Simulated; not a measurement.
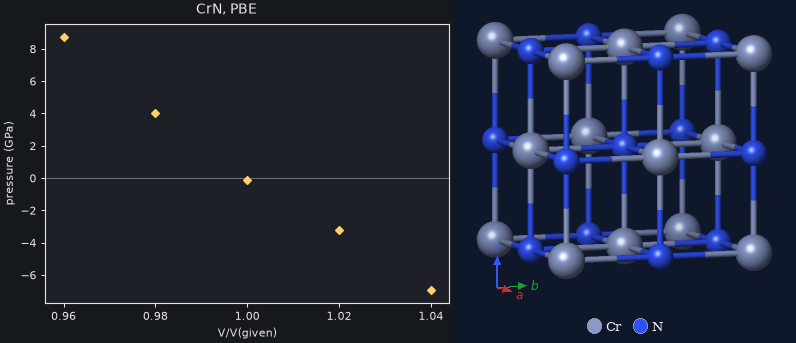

The figure shows the pressure against V/V(given) for CrN, space group Fm-3m (No. 225). The conventional cell is drawn beside the plot.

Starting cell:
```
Cr N
1.0
     0.00000    2.07200    2.07200
     2.07200    0.00000    2.07200
     2.07200    2.07200    0.00000
Cr N
1 1
Direct
  0.00000 0.00000 0.00000
  0.50000 0.50000 0.50000
```

Method: periodic Kohn-Sham DFT of a crystal at fixed atoms, scaled to the stated factor times the given cell; pressure positive in compression. Level: PBE, collinear spin. The state reached is ferromagnetic.

```json
{"setting": "method", "value": "frozen-core PAW"}
{"setting": "relativity", "value": "scalar"}
{"setting": "k mesh", "value": "14×14×14"}
{"setting": "occupations", "value": "Fermi–Dirac"}
{"setting": "smearing width", "value": "0.05 eV"}
{"setting": "wave cutoff", "value": "420 eV"}
{"setting": "PAW set", "value": "soft_2"}
```

V(given) is 8.90 Å³/atom.

From this curve and the settings, what does the calculation give for the cell moment at the same points?

The cell moment rises from 2.246 μB at V/V(given) 0.96 to 2.627 μB at 1.04.

```tsv
V/V(given)	cell moment (μB)
0.96	2.246
0.98	2.343
1.00	2.436
1.02	2.563
1.04	2.627
```

Note: the moment on Cr can depend on the start.

Timing: 5 timed runs behind this (inputs of 2 atoms) took 11 to 32 s of wall time each (median 12 s), on one thread (processor not recorded). The program was a development build.
